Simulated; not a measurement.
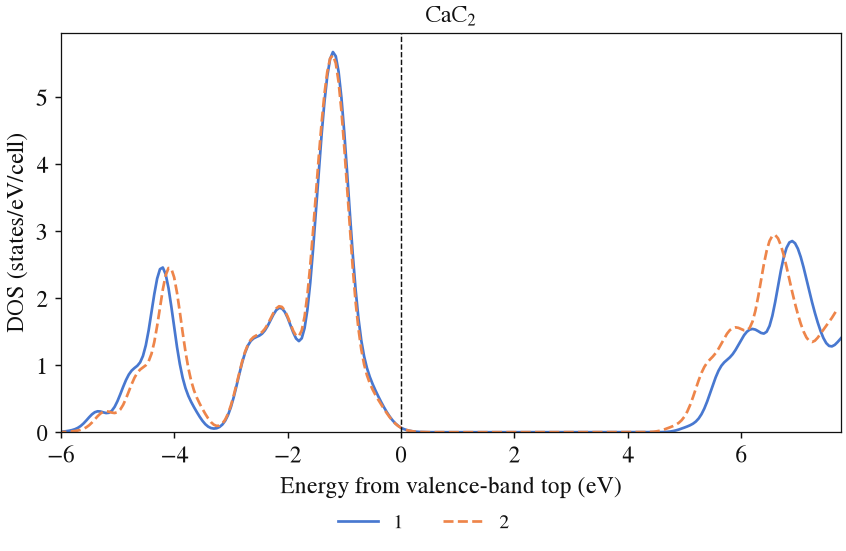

Total densities of states of CaC$_{2}$, space group R-3m (No. 166), 3 atoms in the cell, by two methods on the same cell. The curves are built from the levels of the k mesh with Gaussians 0.4 eV wide, which also blur the band edges. Each is counted from its own valence-band top.

> Which curve is which? The methods: PBE0, r2SCAN0.

1 is r2SCAN0; 2 is PBE0. r2SCAN0 gives a gap of 5.08 eV and PBE0 gives a gap of 4.82 eV.

Settings. r2SCAN0: DFT, r2SCAN0, plane waves, PAW, no spin polarisation, 6×6×6 k mesh, 500 eV cutoff. PBE0: DFT, PBE0, plane waves, PAW, no spin polarisation, 6×6×6 k mesh, 420 eV cutoff.

The atoms aren't at rest in this cell (largest force 0.8 eV/Å), so the relaxed material can differ.

Time and hardware: of two timed runs behind this (inputs of 3 atoms), the shorter needed 2.3 min of wall time and the longer 2.9 min, on 2 threads of Arm Neoverse N1. The hosts were shared, so the times are rough. The program was a development build.
